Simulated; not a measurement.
## A series of single points on Al

System: Al (Immm, 1 atom in the cell).
Method: DFT r2SCAN, scalar-relativistic, plane waves, PAW, no spin polarisation.

The 7 runs differ only in the geometry, by a strain of the cell at fixed fractional positions. Against run 4, the strain is εxx = −0.02 η, εxy = η and εyy = −0.02 η. The structure derives from an entry of the Crystallography Open Database.

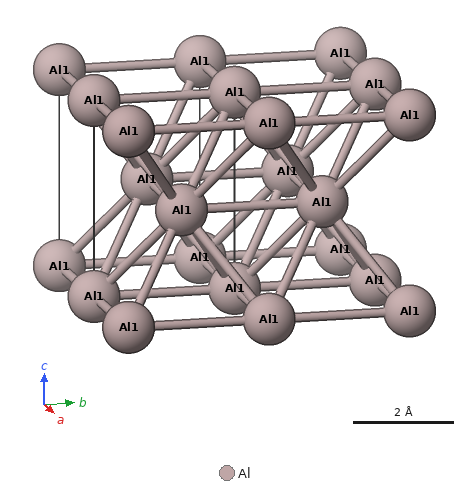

Figure 1. The structure of run 4 (ball-and-stick view of the cell 2 times as large as that of the calculation, set on its symmetry axes, repeated 2 × 2 × 1, seen slightly off an axis; atoms are numbered from 1 in the order of the input). An atom can appear more than once, as a periodic image.

## Input of run 4
```yaml
crystal:
  lattice:
    - [0.037949625, 2.02398, 2.02398]
    - [2.02398, 0.037949625, 2.02398]
    - [2.061929625, 2.061929625, 0.0]
  atoms:
    - { symbol: Al, position: [0.0, 0.0, 0.0] }
basis:
  ecutwfc: 500
kpoints:
  mp_grid: { grid: [20, 20, 20] }
hamiltonian:
  xc: r2scan
scf:
  occupations: { method: gaussian, width: 0.15 }
output:
  forces: true
  stress: true
  eigenvalues: true
```

Command:
```bash
dft run input.yaml --threads 1 --pin off --max-ram 2560MiB --backend cpu --events-out ev --progress --plain --runs-dir out
```

Lattice vectors (Å) and fractional positions of run 4:
```
   0.037950    2.023980    2.023980
   2.023980    0.037950    2.023980
   2.061930    2.061930    0.000000
Al  0.000000  0.000000  0.000000
```

Run 5 differs from it as follows:
```diff
-    - [0.037949625, 2.02398, 2.02398]
-    - [2.02398, 0.037949625, 2.02398]
-    - [2.061929625, 2.061929625, 0.0]
+    - [0.063249375, 2.02398, 2.02398]
+    - [2.02398, 0.063249375, 2.02398]
+    - [2.087229375, 2.087229375, 0.0]
```

## Results, with one run withheld

```tsv
run	strain parameter η (%)	free energy per atom, from the lowest run given (meV)	pressure (GPa)
1	−6.8774	19.01	−2.34
2	−1.2504	0.00	−3.48
3	−0.6252	0.94	−3.41
4	0.0000	2.43	−3.30
5	1.2504	?	?
6	1.8757	10.29	−2.82
7	2.5009	14.25	−2.60
```

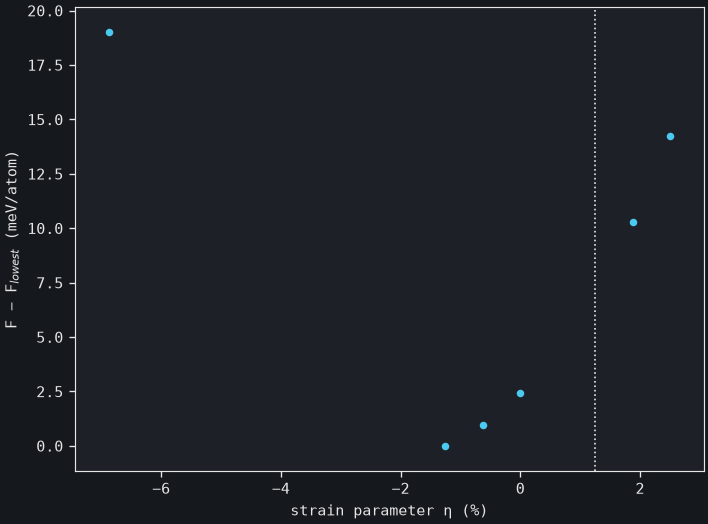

Figure 2. Free energy per atom of the runs given; the dotted line marks run 5.

Estimate the energy of run 5 from the others.

A cubic polynomial in the coordinate, fitted to the 6 runs given, misses them by at most 0.07 meV per atom. With x = η + 0.7294, it reads F = 0.7282 + 1.7184 x + 0.76093 x² − 0.00036255 x³ (meV per atom). At run 5 it gives 7.11 meV per atom, and the run itself gives 7.06. The fit has its minimum at η = −1.8576 %.

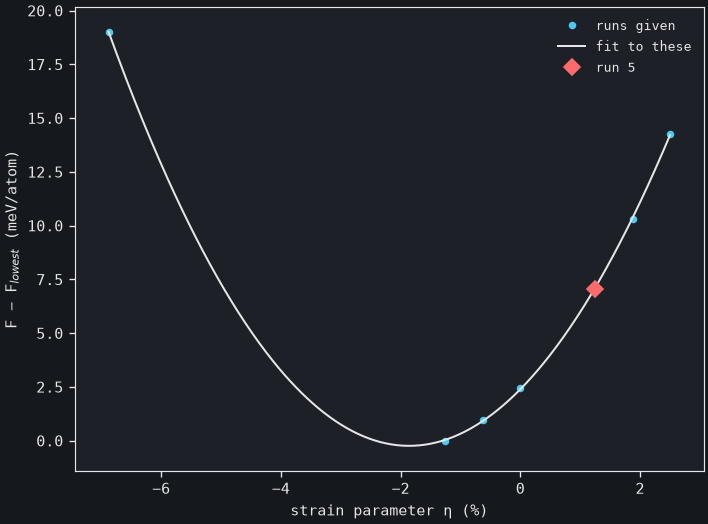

Figure 3. The fit and the withheld run.

## Output, shortened to warnings, some set-up lines, iterations and results (run 5)
```
Basis set: ecut = 500 eV, 415 PW (Γ), exchange–correlation on 96×96×96 points (64 copies of the dense FFT grid, shifted against one another)
Symmetry: 8 space group operations
k-points: 1166 of 8000
Initial density: superposition of atomic densities (neutral atoms: chi_scale 0, normalization atom), corrected by the library's trained network
[...]
SCF iter   1: F=—  HF=-540.390011 eV  |F-HF|=—  |Δ(HF+E_count)|=         —  Δρ=3.49e-3  dr2=2.29e-3  dr2_τ=4.22e-3  ethr=1.77e-3  ⟨swp⟩=4.6  Hψ=60140  notcnv=0
SCF iter   2: F=—  HF=-540.397844 eV  |F-HF|=—  |Δ(HF+E_count)|=   7.83e-3  Δρ=2.32e-3  dr2=1.00e-3  dr2_τ=2.64e-6  ethr=7.62e-5  ⟨swp⟩=2.1  Hψ=18871  notcnv=0  defer=214
SCF iter   3: F=—  HF=-540.397791 eV  |F-HF|=—  |Δ(HF+E_count)|=   5.32e-5  Δρ=9.81e-4  dr2=1.71e-4  dr2_τ=5.40e-7  ethr=3.35e-5  ⟨swp⟩=1.0  Hψ=6502  notcnv=0  defer=214
SCF iter   4: F=—  HF=-540.397785 eV  |F-HF|=—  |Δ(HF+E_count)|=   6.63e-6  Δρ=3.19e-4  dr2=1.73e-5  dr2_τ=2.61e-8  ethr=5.70e-6  ⟨swp⟩=1.0  Hψ=6502  notcnv=0  defer=214
SCF iter   5: F=—  HF=-540.397785 eV  |F-HF|=—  |Δ(HF+E_count)|=   2.74e-7  Δρ=5.49e-5  dr2=4.96e-7  dr2_τ=6.21e-10  ethr=5.77e-7  ⟨swp⟩=1.0  Hψ=6502  notcnv=0  defer=214
SCF iter   6: F=-540.397785 eV  HF=-540.397785 eV  |F-HF|=8.27e-10  |Δ(HF+E_count)|=   5.02e-8  Δρ=5.49e-6  dr2=4.96e-9  dr2_τ=8.35e-12  ethr=3.33e-9  ⟨swp⟩=5.8  Hψ=35835  …
SCF 1 converged in 6 iterations: F = -540.397785 eV  dr2 = 4.96e-9
SCF converged after 6 iterations
Free energy (F): -540.397785 eV
Harris-Foulkes:  -540.397785 eV  (|F-HF|=8.27e-10)
Internal energy: -540.393406 eV  (E = F + TS)
E sigma→0 (E₀):  -540.395595 eV
Entropy (-TS):   -0.004379 eV (-4.379 meV/atom)
Fermi energy:    7.940805 eV
--- Per-component energies (eV) ---
  E_band       = 9.679206
  E_kinetic    = 22.924232
  E_local      = 10.159392  (includes V_loc(G=0)·N_el)
  E_nonlocal   = 9.540134
  E_hartree    = 0.122226
  E_xc         = -36.638370
  E_vxc        = -31.056196  (∫ρ·V_xc dr)
  E_paw        = -473.053811  (= ΣΔE_a)
  E_vpaw       = -3.355021  (= ΣTr[D̂ρ^β])
  E_aug_tail   = -0.000001  (compensation charges beyond the density's cutoff)
  E_vtau       = 1.222216  (kinetic-family band-sum trace: ∫τ·v_τ [+ j·A + Jᵃ·Aᵃ] dr)
  E_ewald      = -73.387101
  E_core_change = -0.060108  (= ΣΔE_core)
  E_smearing   = -0.004379  (= −TS)
  E_closure    = -0.000000  (closes the sum)
  Σ components = -540.397785   (vs F -540.397785, Δ=0.00e0)
--- Forces (eV/Å), atoms counted from 1 ---
  atom   1  Al     0.00000000    -0.00000000    -0.00000000
  max |Σ_I F_I| component: 1.93e-34 eV/Å
--- Stress (GPa, compression-positive) ---
       -2.586878      -2.308699       0.000000
       -2.308699      -2.586878       0.000000
        0.000000       0.000000      -3.870736
  P = ⅓ Tr σ = -3.0148 GPa (-30.148 kbar)
```

Run times: 7 timed runs behind this (r2SCAN single point) took 16 to 17 s of wall time each (median 16 s), on one thread of Arm Neoverse V1. The hosts were shared with other jobs. The program was a development build.
